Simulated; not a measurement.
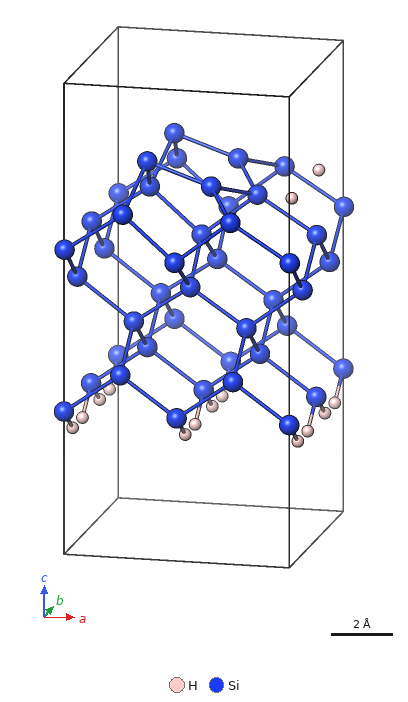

Fig. 1: The starting structure (ball-and-stick view of the 1 × 2 repeat of the cell, with the vacuum cut short, seen slightly off an axis). An atom can appear more than once, as a periodic image.

**Geometry relaxation, with input and output: Si14H5 (part 1 of 4)**

The run: geometry relaxation of Si14H5 (slab, 19 atoms in the cell). Method and program: DFT LDA, scalar-relativistic, plane waves, PAW.

The structure derives from an entry of the Crystallography Open Database. The run did not end well. The input holds or restrains some coordinates. Forces given for the steps count only the free coordinates.

**The program's output**
```
Engine: dft, x86_64-unknown-linux-gnu
Pseudopotentials: kind: paw
Pseudopotential: H, paw, valence charge 1, recommended cutoff 420 eV (normal), H.paw
Pseudopotential: Si, paw, valence charge 4, recommended cutoff 420 eV (normal), Si.paw
Functional definition: SPW92
  exchange = slater_x
  correlation = pw_c
Crystal: 19 atoms, lattice volume = 818.922 Å³
Basis set: ecut = 420 eV, 16025 PW (Γ)
Bands: 50, of which v1, the nominal top of the filled ones, is band 31 counted from 1 (30 counted from 0)
Symmetry: 2 space group operations
k-points: 15 of 32 (time reversal used)
Non-local potential: H, projectors of the file, l = 0: 2, l = 1: 1
Non-local potential: Si, projectors of the file, l = 0: 2, l = 1: 2, l = 2: 2
PAW form: soft (Blöchl's): semilocal exchange-correlation on the pseudo side does not see the compensation charge
PAW frozen core: Si, regenerated for the run's functional, and the local potential with it (the file was generated under x = pbe(κ = 0.804, μ = 0.2195149727645171), c = pbe(β = 0.06672455060314922))
PAW one-centre angular grid: H, 110 points (default); XC on 64 Gauss nodes
PAW one-centre angular grid: Si, 110 points (default); XC on 64 Gauss nodes
Starting moments: Σ|m| = 1 μB on 1 of 19 sites
Initial wavefunctions: pseudopotential atomic-orbital guess
Functional: x = slater, c = lda
SCF iter   1: F=—  HF=-8596.611706 eV  |F-HF|=—  |Δ(HF+E_count)|=         —  Δρ=1.69e-2 (↑1.69e-2 ↓1.65e-2)  dr2=1.02e1  dr2_m=2.59e-2  M=0.987 μB ∫|m|=0.991 μB  β_m=0.30  ethr=3.10e-3  p=-0.000 e·Å  D=-1.60e-7 V/Å  ΔV_dip=0.00 eV  dr2_dipole=1.24e-1  V_vac-E_F(+/−)=6.85/6.85 eV  ⟨swp⟩=9.1  Hψ=9324  notcnv=0  defer=63
efield: sawtooth ramp at fractional position 0.9140 (placed from the atoms, in the widest stretch of the axis that holds none; the zero of the levels goes with the place), width 0.1000; the density the first Hamiltonian is built on has a dipole p = -0.000 e·Å; the dipole correction subtracts the counter field D = -1.60e-7 V/Å, which shifts the + side's vacuum level by +0.00 eV against the − side's; the planar-averaged density in the ramp window peaks in size at 1.3e-6 e/Å³
preconditioner: auto → Resta (q_TF=auto, 1.770 Å⁻¹)  ε∞=2.4  [insulator: Δε(μ)=0.072 eV  Ē_g=8.475 eV  σ=0.050 eV  W_gap=0.66  n_scr=60 (ndim 8)  ℏωp=10.1 eV  f_vac=0.553  D(μ)=0.75/eV (n_scr^D=2)  ε∞_Penn≈2.4  vacuum switching on, ρ_ref=5.2e-3 e/Å³]
spin=Collinear: Resta preconditioning applied to the charge; magnetization (m = ρ↑ − ρ↓) channel mixes plain (no charge-response kernel on spin).
SCF iter   2: F=—  HF=-8594.750251 eV  |F-HF|=—  |Δ(HF+E_count)|=    1.86e0  Δρ=1.14e-2 (↑1.14e-2 ↓1.13e-2)  dr2=4.23e0  dr2_m=2.35e-2  M=0.900 μB ∫|m|=0.906 μB  β_m=0.30  ethr=3.10e-3  p=0.124 e·Å  D=2.74e-2 V/Å  ΔV_dip=-0.77 eV  dr2_dipole=7.00e-2  V_vac-E_F(+/−)=6.03/6.80 eV  ⟨swp⟩=3.9  Hψ=2793  notcnv=0  defer=389  κ⁻¹=1.0e0(r=1)
SCF iter   3: F=—  HF=-8593.744660 eV  |F-HF|=—  |Δ(HF+E_count)|=    1.01e0  Δρ=6.16e-3 (↑6.01e-3 ↓6.16e-3)  dr2=1.43e0  dr2_m=2.28e-2  M=0.876 μB ∫|m|=0.885 μB  β_m=0.30  ethr=3.10e-3  p=-0.041 e·Å  D=-9.04e-3 V/Å  ΔV_dip=0.25 eV  dr2_dipole=8.05e-2  V_vac-E_F(+/−)=5.75/5.49 eV  ⟨swp⟩=3.0  Hψ=2326  notcnv=0  defer=386  κ⁻¹=7.2e-1(r=2)
SCF iter   4: F=—  HF=-8593.404398 eV  |F-HF|=—  |Δ(HF+E_count)|=   3.40e-1  Δρ=2.48e-3 (↑2.12e-3 ↓2.48e-3)  dr2=1.55e-1  dr2_m=1.72e-2  M=0.838 μB ∫|m|=0.849 μB  β_m=0.30  ethr=2.34e-3  p=0.015 e·Å  D=3.22e-3 V/Å  ΔV_dip=-0.09 eV  dr2_dipole=2.61e-2  V_vac-E_F(+/−)=5.24/5.33 eV  ⟨swp⟩=2.4  Hψ=2009  notcnv=0  defer=364  κ⁻¹=5.7e-2(r=3)
SCF iter   5: F=—  HF=-8593.396172 eV  |F-HF|=—  |Δ(HF+E_count)|=   8.23e-3  Δρ=1.50e-3 (↑1.50e-3 ↓1.47e-3)  dr2=2.08e-2  dr2_m=1.28e-2  M=0.826 μB ∫|m|=0.838 μB  β_m=0.30  ethr=2.54e-4  p=-0.052 e·Å  D=-1.14e-2 V/Å  ΔV_dip=0.32 eV  dr2_dipole=7.89e-5  V_vac-E_F(+/−)=5.23/4.91 eV  ⟨swp⟩=3.5  Hψ=2276  notcnv=0  defer=365  κ⁻¹=2.7e-3(r=4)
SCF iter   6: F=—  HF=-8593.408265 eV  |F-HF|=—  |Δ(HF+E_count)|=   1.21e-2  Δρ=1.16e-3 (↑1.13e-3 ↓1.16e-3)  dr2=5.38e-3  dr2_m=8.91e-3  M=0.822 μB ∫|m|=0.834 μB  β_m=0.30  ethr=3.42e-5  p=-0.059 e·Å  D=-1.29e-2 V/Å  ΔV_dip=0.36 eV  dr2_dipole=7.50e-4  V_vac-E_F(+/−)=5.21/4.85 eV  ⟨swp⟩=2.6  Hψ=2091  notcnv=0  defer=365  κ⁻¹=5.1e-4(r=5)
SCF iter   7: F=—  HF=-8593.416899 eV  |F-HF|=—  |Δ(HF+E_count)|=   8.63e-3  Δρ=9.92e-4 (↑9.92e-4 ↓9.05e-4)  dr2=1.33e-3  dr2_m=6.51e-3  M=0.812 μB ∫|m|=0.823 μB  β_m=0.30  ethr=8.83e-6  p=-0.072 e·Å  D=-1.60e-2 V/Å  ΔV_dip=0.45 eV  dr2_dipole=5.17e-5  V_vac-E_F(+/−)=5.21/4.76 eV  ⟨swp⟩=2.2  Hψ=1716  notcnv=0  defer=365  κ⁻¹=3.3e-4(r=6)
SCF iter   8: F=—  HF=-8593.422763 eV  |F-HF|=—  |Δ(HF+E_count)|=   5.86e-3  Δρ=8.21e-4 (↑8.21e-4 ↓7.88e-4)  dr2=2.97e-4  dr2_m=4.81e-3  M=0.802 μB ∫|m|=0.814 μB  β_m=0.30  ethr=2.18e-6  p=-0.075 e·Å  D=-1.66e-2 V/Å  ΔV_dip=0.47 eV  dr2_dipole=1.23e-5  V_vac-E_F(+/−)=5.19/4.73 eV  ⟨swp⟩=2.1  Hψ=1891  notcnv=0  defer=365  κ⁻¹=1.7e-5(r=7)
SCF iter   9: F=—  HF=-8593.426931 eV  |F-HF|=—  |Δ(HF+E_count)|=   4.17e-3  Δρ=7.16e-4 (↑7.07e-4 ↓7.16e-4)  dr2=1.47e-4  dr2_m=3.79e-3  M=0.785 μB ∫|m|=0.798 μB  β_m=1.20  ethr=4.87e-7  p=-0.075 e·Å  D=-1.66e-2 V/Å  ΔV_dip=0.47 eV  dr2_dipole=3.84e-5  V_vac-E_F(+/−)=5.18/4.72 eV  ⟨swp⟩=2.6  Hψ=2085  notcnv=0  defer=365
Mixer restart at iter 9: flushing history
spin-set hold released at iteration 9 (site moments contracting): the magnetisation degrees of freedom join the quasi-Newton model from the next iteration; the mixer history was flushed
SCF iter  10: F=—  HF=-8593.438811 eV  |F-HF|=—  |Δ(HF+E_count)|=   1.19e-2  Δρ=7.77e-4 (↑5.80e-4 ↓7.77e-4)  dr2=2.99e-3  dr2_m=3.31e-3  M=0.663 μB ∫|m|=0.680 μB  β_m=1.20  ethr=2.41e-7  p=-0.078 e·Å  D=-1.71e-2 V/Å  ΔV_dip=0.48 eV  dr2_dipole=4.69e-5  V_vac-E_F(+/−)=5.19/4.71 eV  ⟨swp⟩=4.1  Hψ=2935  notcnv=0  defer=365  κ⁻¹=1.0e0(r=1)
density mixer auto → broyden: no gap read (density of states about μ 0.42 of a free-electron gas's, 60 screened modes)
SCF iter  11: F=—  HF=-8593.438941 eV  |F-HF|=—  |Δ(HF+E_count)|=   1.30e-4  Δρ=7.81e-4 (↑5.82e-4 ↓7.81e-4)  dr2=3.04e-3  dr2_m=3.34e-3  M=0.661 μB ∫|m|=0.678 μB  β_m=1.20  ethr=2.41e-7  p=-0.078 e·Å  D=-1.71e-2 V/Å  ΔV_dip=0.48 eV  dr2_dipole=4.73e-5  V_vac-E_F(+/−)=5.19/4.71 eV  ⟨swp⟩=1.0  Hψ=1350  notcnv=0  defer=365  κ⁻¹=1.0e0(r=1)
SCF iter  12: F=—  HF=-8593.450900 eV  |F-HF|=—  |Δ(HF+E_count)|=   1.20e-2  Δρ=7.45e-4 (↑7.45e-4 ↓6.77e-4)  dr2=2.16e-3  dr2_m=3.52e-3  M=0.485 μB ∫|m|=0.505 μB  β_m=1.20  ethr=2.41e-7  p=-0.080 e·Å  D=-1.77e-2 V/Å  ΔV_dip=0.50 eV  dr2_dipole=5.07e-6  V_vac-E_F(+/−)=5.20/4.70 eV  ⟨swp⟩=4.4  Hψ=3271  notcnv=0  defer=365
Mixer restart at iter 12: flushing history
SCF iter  13: F=—  HF=-8593.459402 eV  |F-HF|=—  |Δ(HF+E_count)|=   8.50e-3  Δρ=4.30e-4 (↑3.98e-4 ↓4.30e-4)  dr2=1.61e-3  dr2_m=1.09e-3  M=0.417 μB ∫|m|=0.433 μB  β_m=1.20  ethr=2.41e-7  p=-0.081 e·Å  D=-1.79e-2 V/Å  ΔV_dip=0.50 eV  dr2_dipole=2.56e-5  V_vac-E_F(+/−)=5.20/4.70 eV  ⟨swp⟩=3.8  Hψ=3007  notcnv=0  defer=365  κ⁻¹=1.0e0(r=1)
SCF iter  14: F=—  HF=-8593.462428 eV  |F-HF|=—  |Δ(HF+E_count)|=   3.03e-3  Δρ=2.90e-4 (↑2.90e-4 ↓2.27e-4)  dr2=7.02e-4  dr2_m=3.73e-4  M=0.356 μB ∫|m|=0.370 μB  β_m=1.20  ethr=2.41e-7  p=-0.083 e·Å  D=-1.83e-2 V/Å  ΔV_dip=0.51 eV  dr2_dipole=3.54e-6  V_vac-E_F(+/−)=5.20/4.68 eV  ⟨swp⟩=3.3  Hψ=2767  notcnv=0  defer=367  κ⁻¹=3.1e-1(r=2)
SCF iter  15: F=—  HF=-8593.464967 eV  |F-HF|=—  |Δ(HF+E_count)|=   2.54e-3  Δρ=1.95e-4 (↑1.95e-4 ↓1.32e-4)  dr2=3.91e-4  dr2_m=1.25e-4  M=0.248 μB ∫|m|=0.260 μB  β_m=1.20  ethr=2.41e-7  p=-0.082 e·Å  D=-1.82e-2 V/Å  ΔV_dip=0.51 eV  dr2_dipole=1.56e-5  V_vac-E_F(+/−)=5.19/4.68 eV  ⟨swp⟩=3.6  Hψ=2724  notcnv=0  defer=367  κ⁻¹=1.2e-1(r=3)
SCF iter  16: F=—  HF=-8593.465763 eV  |F-HF|=—  |Δ(HF+E_count)|=   7.96e-4  Δρ=1.69e-4 (↑1.69e-4 ↓1.03e-4)  dr2=2.23e-4  dr2_m=9.65e-5  M=0.199 μB ∫|m|=0.210 μB  β_m=1.20  ethr=2.41e-7  p=-0.084 e·Å  D=-1.86e-2 V/Å  ΔV_dip=0.52 eV  dr2_dipole=2.36e-6  V_vac-E_F(+/−)=5.20/4.68 eV  ⟨swp⟩=2.8  Hψ=2133  notcnv=0  defer=367  κ⁻¹=2.8e-2(r=4)
SCF iter  17: F=—  HF=-8593.466632 eV  |F-HF|=—  |Δ(HF+E_count)|=   8.69e-4  Δρ=1.28e-4 (↑1.28e-4 ↓8.75e-5)  dr2=7.86e-5  dr2_m=7.22e-5  M=0.135 μB ∫|m|=0.144 μB  β_m=1.20  ethr=2.41e-7  p=-0.084 e·Å  D=-1.86e-2 V/Å  ΔV_dip=0.52 eV  dr2_dipole=1.51e-6  V_vac-E_F(+/−)=5.20/4.68 eV  ⟨swp⟩=2.9  Hψ=2216  notcnv=0  defer=367  κ⁻¹=7.1e-3(r=5)
SCF iter  18: F=—  HF=-8593.467562 eV  |F-HF|=—  |Δ(HF+E_count)|=   9.31e-4  Δρ=6.51e-5 (↑6.51e-5 ↓4.37e-5)  dr2=5.04e-5  dr2_m=1.69e-5  M=0.046 μB ∫|m|=0.050 μB  β_m=0.74  ethr=1.29e-7  p=-0.085 e·Å  D=-1.88e-2 V/Å  ΔV_dip=0.53 eV  dr2_dipole=2.28e-6  V_vac-E_F(+/−)=5.20/4.67 eV  ⟨swp⟩=3.5  Hψ=2705  notcnv=0  defer=367  κ⁻¹=2.9e-3(r=6)
SCF iter  19: F=—  HF=-8593.467723 eV  |F-HF|=—  |Δ(HF+E_count)|=   1.61e-4  Δρ=2.68e-5 (↑2.68e-5 ↓2.06e-5)  dr2=1.21e-5  dr2_m=3.21e-6  M=0.016 μB ∫|m|=0.018 μB  β_m=0.31  ethr=3.69e-8  p=-0.085 e·Å  D=-1.87e-2 V/Å  ΔV_dip=0.53 eV  dr2_dipole=1.90e-7  V_vac-E_F(+/−)=5.20/4.67 eV  ⟨swp⟩=28.1  Hψ=19173  notcnv=0  κ⁻¹=8.2e-4(r=7)
SCF iter  20: F=—  HF=-8593.467777 eV  |F-HF|=—  |Δ(HF+E_count)|=   5.34e-5  Δρ=1.60e-5 (↑1.19e-5 ↓1.60e-5)  dr2=1.13e-5  dr2_m=3.05e-7  M=-0.001 μB ∫|m|=0.002 μB  β_m=1.20  ethr=1.99e-8  p=-0.085 e·Å  D=-1.88e-2 V/Å  ΔV_dip=0.53 eV  dr2_dipole=4.19e-7  V_vac-E_F(+/−)=5.20/4.67 eV  ⟨swp⟩=17.5  Hψ=15139  notcnv=0  κ⁻¹=4.0e-4(r=8)
SCF iter  21: F=—  HF=-8593.467769 eV  |F-HF|=—  |Δ(HF+E_count)|=   8.11e-6  Δρ=1.25e-5 (↑1.25e-5 ↓8.76e-6)  dr2=1.66e-6  dr2_m=7.24e-7  M=0.009 μB ∫|m|=0.009 μB  β_m=1.20  ethr=1.85e-8  p=-0.085 e·Å  D=-1.87e-2 V/Å  ΔV_dip=0.53 eV  dr2_dipole=1.86e-8  V_vac-E_F(+/−)=5.20/4.67 eV  ⟨swp⟩=15.9  Hψ=13164  notcnv=0  κ⁻¹=5.3e-4(r=8)
SCF iter  22: F=—  HF=-8593.467780 eV  |F-HF|=—  |Δ(HF+E_count)|=   1.13e-5  Δρ=2.68e-6 (↑2.68e-6 ↓2.31e-6)  dr2=1.06e-7  dr2_m=3.71e-8  M=0.002 μB ∫|m|=0.002 μB  β_m=1.20  ethr=2.72e-9  p=-0.085 e·Å  D=-1.88e-2 V/Å  ΔV_dip=0.53 eV  dr2_dipole=7.50e-9  V_vac-E_F(+/−)=5.20/4.67 eV  ⟨swp⟩=15.4  Hψ=12830  notcnv=0  κ⁻¹=8.5e-5(r=8)
SCF iter  23: F=—  HF=-8593.467781 eV  |F-HF|=—  |Δ(HF+E_count)|=   7.69e-7  Δρ=1.96e-6 (↑1.96e-6 ↓1.73e-6)  dr2=1.98e-8  dr2_m=2.32e-8  M=0.002 μB ∫|m|=0.002 μB  β_m=0.30  ethr=1.75e-10  p=-0.085 e·Å  D=-1.88e-2 V/Å  ΔV_dip=0.53 eV  dr2_dipole=9.01e-11  V_vac-E_F(+/−)=5.20/4.67 eV  ⟨swp⟩=10.7  Hψ=8975  notcnv=0  κ⁻¹=5.7e-5(r=8)
iter 24 did not close the SCF: its close was put off for the exchange–correlation potential of the local minority spin (scf_convergence_deferred on its scf_iter line)
SCF iter  24: F=-8593.467781 eV  HF=-8593.467781 eV  |F-HF|=1.87e-9  |Δ(HF+E_count)|=   5.32e-7  Δρ=6.37e-7 (↑4.07e-7 ↓6.37e-7)  dr2=6.56e-9  dr2_m=8.12e-10  M=-0.000 μB ∫|m|=0.000 μB  β_m=1.20  ethr=3.24e-11  p=-0.085 e·Å  D=-1.88e-2 V/Å  ΔV_dip=0.53 eV  dr2_dipole=2.65e-10  V_vac-E_F(+/−)=5.20/4.67 eV  ⟨swp⟩=13.3  Hψ=11061  notcnv=0  κ⁻¹=1.1e-5(r=8)
SCF iter  25: F=-8593.467781 eV  HF=-8593.467781 eV  |F-HF|=3.65e-9  |Δ(HF+E_count)|=   1.16e-8  Δρ=4.76e-7 (↑4.76e-7 ↓4.12e-7)  dr2=7.42e-10  dr2_m=1.41e-9  M=0.000 μB ∫|m|=0.000 μB  ethr=1.08e-11  p=-0.085 e·Å  D=-1.88e-2 V/Å  ΔV_dip=0.53 eV  dr2_dipole=4.43e-12  V_vac-E_F(+/−)=5.20/4.67 eV  ⟨swp⟩=6.6  Hψ=8520  notcnv=0
at 1 of the mixer's solves, the last at iteration 11, it left a direction of its history that read negative out of its fit and stepped the other way along it
WARN: the starting moments were not kept: the SCF closed with an absolute magnetisation of 3.9e-4 μB, where they sum to 1 μB in size (1 site). That is at most 0.1 of that sum. Measured as dr2_m measures the in/out step, that magnetisation stands 2.2e-8 eV from none, at or under the dr2_threshold of 2.3e-5 eV: it is no larger than a step whose dr2_m would equal this threshold. The system may hold no moment; this SCF shows only that its start led to no more than that. To try another start: raise the starting moments (crystal.atoms[].spin, magnetization.per_species, magnetization.initial_magnetization, or on a non-collinear deck that types none of these the spinor_matrix: blocks that start its atoms; where the total moment is fixed, keep their sum and leave initial_magnetization as it is; typed ones take the place of any that the run laid by itself, positive ones on a crystal's lanthanoids without a Hubbard term where scf.initial_density.shell_occupations: [] is typed) or, if the notice of its spin-set hold's release reads "site moments contracting" or "site moments show no strong build", lengthen the hold (scf.mixing.spin_hold: { on: { confirm: 4 } }). Each may lead to a state that holds a moment. A second SCF, from the converged charge density, with the starting moments and any scf.initial_density.shell_occupations laid on it anew, would have followed, and was not run: the deck does not ask for one (magnetization.retry_lost_moments is false, the default). To let it run, set magnetization.retry_lost_moments: true and run the deck again, where that key's refused combinations let it; where memory then withholds it, that run's warning says so.
SCF 1 converged in 25 iterations: F = -8593.467781 eV  dr2 = 7.42e-10
  greatest PAW one-centre occupation: 0.684 electrons in one spin orbital (limit 2), on the Si atom at site 16 (counted from 0), in its partial waves of l = 0
```

Run time: a run of the LDA relaxation behind this (19 atoms in its input) was stopped at its time limit after 63 min of wall time on 2 threads of Arm Neoverse N1, with a peak memory of 1.5 GiB. The command was `dft run input.yaml --threads 2 --pin off --max-ram 5120MiB --backend cpu --events-out ev --progress --plain --runs-dir out`. The host was shared, and the program was a development build.
